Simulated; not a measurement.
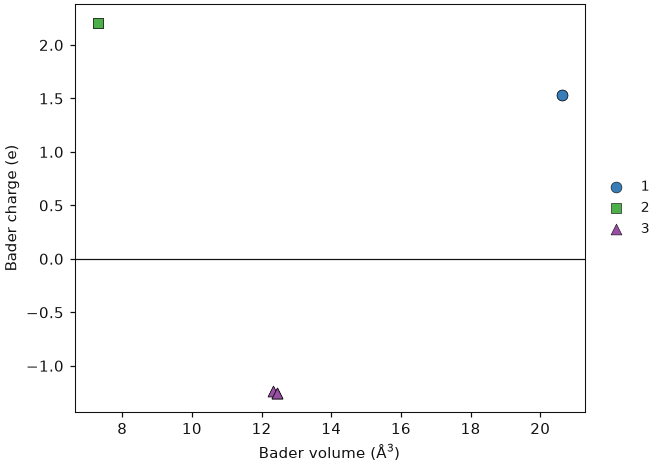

Bader charges of the atoms (positive: electrons lost), against the volumes of their basins.

The material is BaTiO₃, space group P4mm, 10 atoms in the cell, a database entry, rescaled; a = 4.02 Å, b = 4.02 Å, c = 8.07 Å, α = 90.00°, β = 90.00°, γ = 90.00°.

Method: DFT with PBE, PAW plane waves, no spin polarisation, 6×6×3 k mesh, Fermi-Dirac smearing of 0.12 eV.

Question: Which number is which element?

Answer: 1 is Ba; 2 is Ti; 3 is O. The Bader charges are Ti +2.21 e, Ba +1.54 e and O −1.25 e.

The atoms aren't at rest in this cell (largest force 0.4 eV/Å), so the relaxed material can differ.

Timing: the run behind this (10 atoms in its input) needed 2 min on one thread (processor not recorded). The program was a development build.
